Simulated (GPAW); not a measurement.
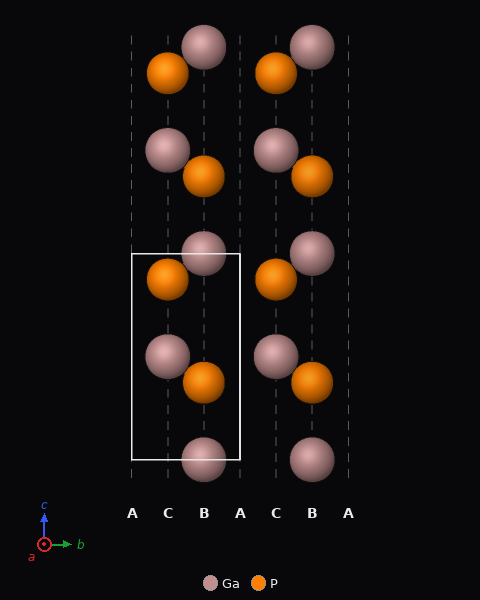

The picture looks along a close-packed row of the hexagonal mesh; c points upwards. The dashed lines mark the three columns A (0, 0), B (1/3, 2/3) and C (2/3, 1/3). The sequence starts with the first layer at or above the cell's origin.

GaP (space group P6_3mc, No. 186): a cell listed in the Materials Project, as set up for an electronic-structure calculation.

> Read off the stacking sequence over one period.

Ga(B) – P(B) – Ga(C) – P(C) (four layers in 6.33 Å).

> How are the P layers alone stacked?

P layers alone: BC, the hexagonal close-packed type.

> Which positions between or in the P layers do the other atoms fill?

Ga: two tetrahedral sites (per hexagonal cell).

> What short polytype symbol fits?

Polytype symbol 2H, the symbol of a tetrahedral polytype (number of double layers in the repeat and lattice).

Timing: the PBE single point behind this (4 atoms in its input) took 30 s of wall time on one thread of Arm Neoverse V1. The host was shared with other jobs, which can slow a run.
